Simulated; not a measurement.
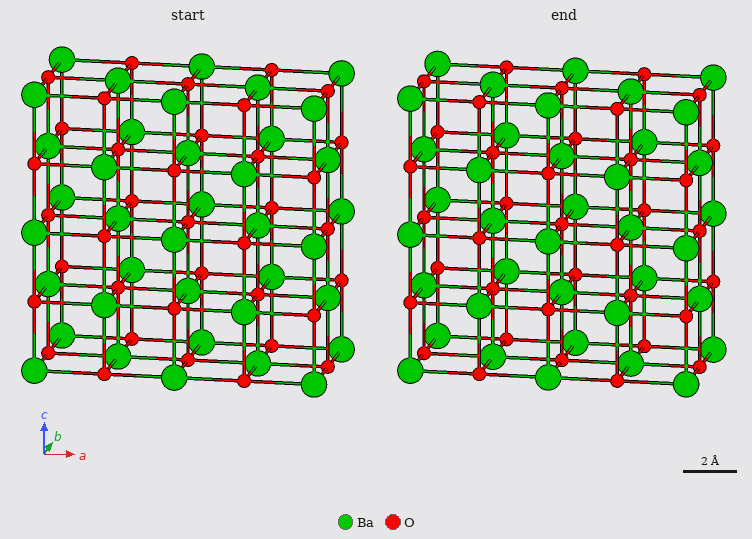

The structure of solid BaO (set up in Fm-3m) before (left) and after (right) a relaxation, at one scale.

The picture is a ball-and-stick view of the conventional cell (4 times the calculation's cell), repeated 2 × 1 × 2 with one cell outlined, seen slightly off an axis. Lengths and directions refer to the drawn axes.

Case: relaxed at 4 GPa.

All numbers below come from DFT LDA, scalar-relativistic, plane waves, PAW. Settings: plane-wave cutoff 420 eV; k-point mesh 8 × 8 × 8; occupations fixed; target pressure 4 GPa; no spin polarisation; cell and atoms relaxed; force threshold 0.001 eV/Å; at most 60 steps.

Question: Summarise the run.

Answer: Over 4 accepted moves (7 points after the start) the energy rises by 19.9 meV per cell of the calculation. With the target pressure of 4 GPa, the enthalpy E + pV changes by −21.6 meV per cell of the calculation. All forces vanish by symmetry, so only the cell relaxes. Pressure: −0.01 GPa at the start and 4.00 GPa at the end. The line search rejected the trial step at point 1 of the run. The SCF was repeated twice at an unchanged geometry on a basis and grid sized afresh for the cell, which shifted the energy by 3.5 meV per cell of the calculation at most. No atom moves by more than 0.005 Å relative to the cell. The drawn cell changes as follows: a = b = c 5.434 → 5.358 Å (−1.4 %); the volume changes by −4.1 %. Some distances before and after: Ba–O 2.717 → 2.679 Å. The space group stays Fm-3m (No. 225).

Cost: the LDA cell relaxation behind this (2 atoms in its input) needed 9.2 s of wall time on one thread (processor not recorded). Command: `dft run input.yaml --threads 1 --pin off --max-ram 1228MiB --backend cpu --events-out ev --progress --plain --runs-dir out`. The program was a development build.
